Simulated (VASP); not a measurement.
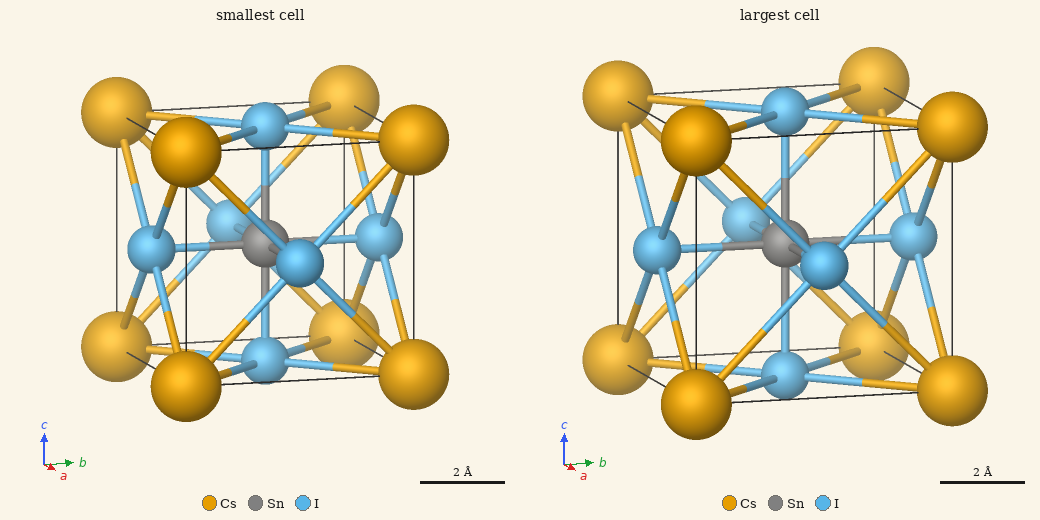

CsSnI₃, cubic perovskite, space group Pm-3m (No. 221), relaxed (cell and atoms, zero pressure) with four choices of dispersion term on top of RPBE; the smallest and the largest of the relaxed conventional cells are drawn to one scale (sticks follow a distance rule). The start was a measured structure from the Crystallography Open Database.

Alike in all runs: VASP 6.6.1; functional RPBE; VASP's PAW PBE potentials, release 64 (Cs_sv, I, Sn_d); cutoff 600 eV; k mesh 4 × 4 × 4 on the run's cell of 5 atoms; occupations fermi-dirac, width 0.05 eV; no spin polarisation; no spin-orbit coupling.

```tsv
level	volume (Å³/atom)	a (Å)	gap (eV)
D3(BJ)	37.50	5.724	metal
none	53.46	6.442	0.79
D3	49.53	6.280	0.48
D4	?	?	?
```

Fill in the row of D4.

Answer. Volume 48.35 Å³/atom; a 6.230 Å; gap 0.38 eV. That is between D3(BJ) and D3 in volume.

Order the levels by the relaxed volume, smallest first.

Answer. D3(BJ) (37.50 Å³/atom), D4 (48.35 Å³/atom), D3 (49.53 Å³/atom), none (53.46 Å³/atom). Rows within a few tenths of a per cent can't be told apart.

Gaps are the least found on the k-mesh, which can miss the band edges.

Notes on single rows: D3(BJ): the volume moved by over fifteen percent; D3(BJ): the volume moved by -22 % from the deposited cell, more than functionals usually miss; none: the volume moved by +12 % from the deposited cell, more than functionals usually miss.

Caveat: the potentials were made with another functional, which shifts all volumes alike; spin-orbit coupling is left out, which shifts the gaps of compounds of heavy elements.

Wall time of the runs with 5 atoms in the input: RPBE+D4 cell relaxation, 1.9 min; RPBE+D3 cell relaxation, 2.2 min; RPBE cell relaxation, 2.7 min; RPBE+D3(BJ) cell relaxation, 3.4 min. They ran on one MPI rank of AMD EPYC 9R45 (Zen 5). Launch command: `mpirun -np 1 vasp_std > vasp.out`. Each time covers all that its run computed. The hosts were shared with other jobs.
